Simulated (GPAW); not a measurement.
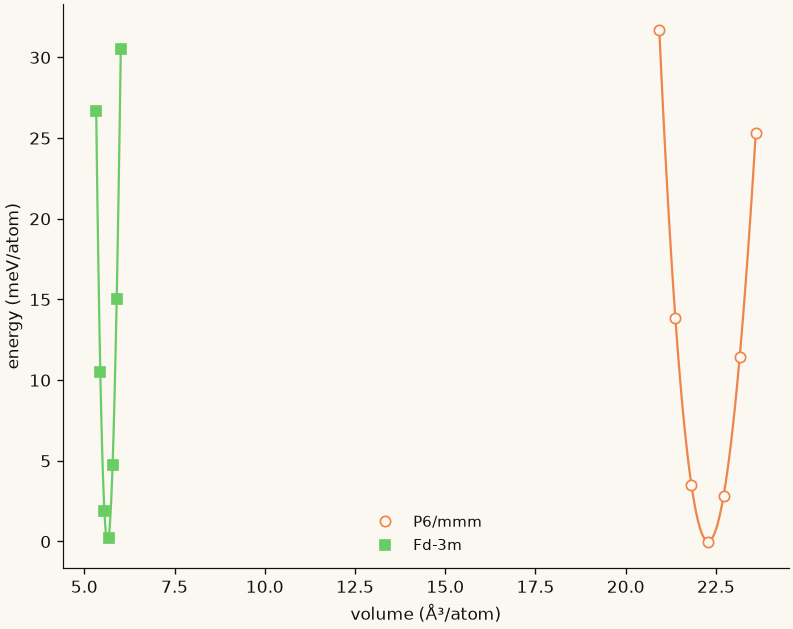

The picture above shows the energy against volume, with one curve for each structure, for C. Each energy curve has its own zero, so the curves don't rank the structures.

Computed with GPAW 26.7.0: PAW DFT in plane waves, on a grid or in atomic orbitals, no spin polarisation; energies at scaled volumes of the given cell, shape and fractions fixed, counted from the fit's minimum, third-order Birch-Murnaghan fit. Level: r2SCAN.

occupations Fermi–Dirac; smearing width 0.05 eV; potentials GPAW PAW data sets (gpaw data 1.2.1); wave cutoff 800 eV.

Settings that differ: P6/mmm: k mesh 12×12×3; Fd-3m: k mesh 13×13×13.

Order the curves by fitted equilibrium volume, smallest first.

Fd-3m 5.644, P6/mmm 22.283 Å³/atom.

Order the curves by fitted bulk modulus, smallest first.

P6/mmm 112.9, Fd-3m 450.8 GPa.

Note: the atomic fractions, and in a volume scan the shape, are frozen while scaling, which makes layered, chain and framework solids too stiff.

Cost: of two timed runs behind this (r2SCAN equation of state; inputs of 2 atoms), the shorter took 49 s of wall time and the longer 5.3 min, on 1 to 4 threads or MPI ranks of Intel Xeon 6975P-C (Granite Rapids) or Intel Xeon Platinum 8259CL (Skylake/Cascade Lake). The hosts were shared, so the times are rough.
